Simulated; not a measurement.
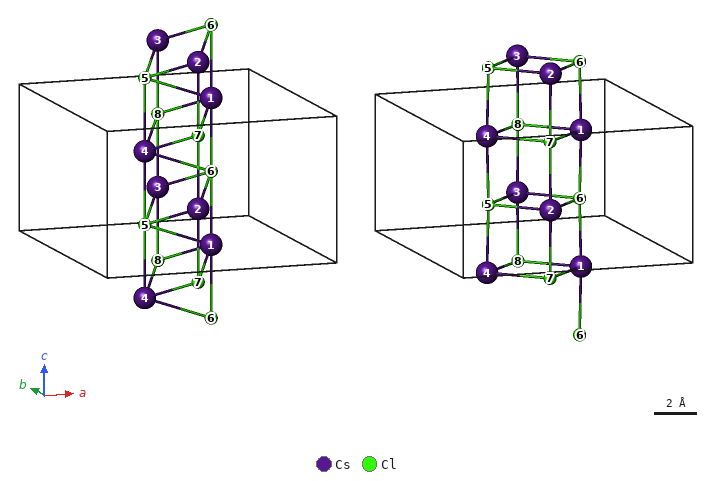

Two geometries of a wire of composition CsCl, drawn at one scale. One is the start of a relaxation, the other its converged end. The picture is a ball-and-stick view of the cell of the calculation, with the vacuum cut short, seen slightly off an axis.

The calculation used DFT PBE, scalar-relativistic, plane waves, PAW. Set-up: plane-wave cutoff 420 eV; k-point mesh 1 × 1 × 5; occupations gaussian; smearing width 0.05 eV; no spin polarisation; cell relaxed at fixed a, b, alpha, beta, gamma; force threshold 0.02 eV/Å; at most 45 steps.

> Which geometry has the lower energy?

The right one is the relaxed one. Case: wire along [1 1 1], 8 atoms a period. The energy falls by 0.983 eV per cell of the calculation in 9 accepted moves (11 points after the start). The largest force component goes from 0.29 to 0.0024 eV/Å. The line search rejected the trial step at point 9 of the run. At 1 point the geometry stayed and the basis and grid were re-selected for the new cell (energy shift of 0.1 meV per cell of the calculation at most each time). The largest moves relative to the layer's centre, 1.33 Å, are those of Cs1 and Cs4. By element the largest moves are Cs 1.33 Å, Cl 1.30 Å. Along the periodic axis the drawn cell goes c 7.284 → 6.783 Å (−6.9 %). Some distances before and after: Cs1–Cl5 3.642 → 5.862 Å, Cs1–Cl6 3.642 → 3.393 Å. Bonds break: Cs1–Cl5 (3.64 → 5.86 Å), Cs4–Cl6 (3.64 → 5.86 Å). Among the angles between lasting bonds that change: Cl5–Cs2–Cl7 109.5° → 89.2°, Cs1–Cl6–Cs2 70.5° → 90.8°, Cs1–Cl6–Cs2 109.5° → 90.9°. Cost: 68 s on 4 threads of Arm Neoverse V1, with other jobs on the host, peak memory 1.6 GiB.
